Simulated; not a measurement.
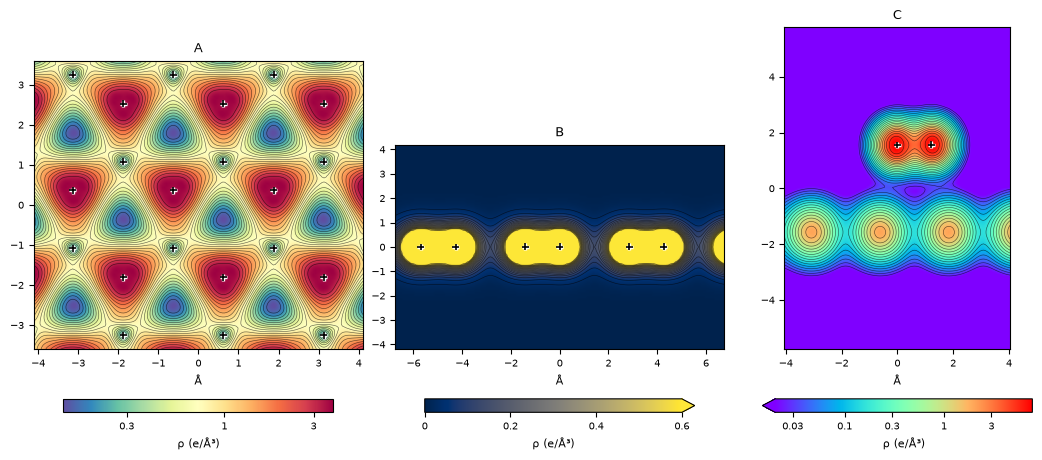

The valence pseudo-density of 3 systems, each on a plane through atoms (crosses mark nuclei in the plane).

Method: DFT PBE+D3(BJ), scalar-relativistic, plane waves, PAW.

System 1: C (slab), the (110) plane of the calculation cell, a cut from vacuum to vacuum. 

System 2: C9O (slab), the (11̄0) plane of the calculation cell, a cut from vacuum to vacuum. Spin-polarised.

System 3: BN, the (001) plane of the conventional cell. Space group R3m; a cell that goes back to a database of computed crystals (as listed there, or changed since), not necessarily the ambient phase.

```xyz
6
Lattice="2.5061 0.0000 0.0000 -1.2531 2.1704 0.0000 0.0000 0.0000 9.8847" Properties=species:S:1:pos:R:3 pbc="T T T"
B     1.2531    0.7234    3.2919
B     0.0000    1.4469    6.5867
B     0.0000    0.0000    9.8817
N     0.0000    0.0000    3.2890
N     1.2531    0.7234    6.5839
N     0.0000    1.4469    9.8787
```

Question: Match each panel to its system.

Answer: Panel A is system 3, BN: the plane holds B and N. B–N (1.45 Å): ρ is about 1.8 e/Å³ halfway. Panel B is system 1, C: the plane holds C. C–C (1.42 Å): ρ at the midpoint is about 2 e/Å³. Panel C is system 2, C9O: the plane holds O. O–O (1.22 Å): the density is about 3.5 e/Å³ at the midpoint.

Wall time of the runs: PBE+D3(BJ) single point (18 atoms), 15 s on 2 threads of Arm Neoverse V1; PBE+D3(BJ) cell relaxation (2 atoms), 17 s on 2 threads of Arm Neoverse V2; PBE+D3(BJ) relaxation (20 atoms), 15 min on 2 threads of Arm Neoverse V1. This isn't a like-for-like benchmark. The hosts were shared, and the program was a development build.
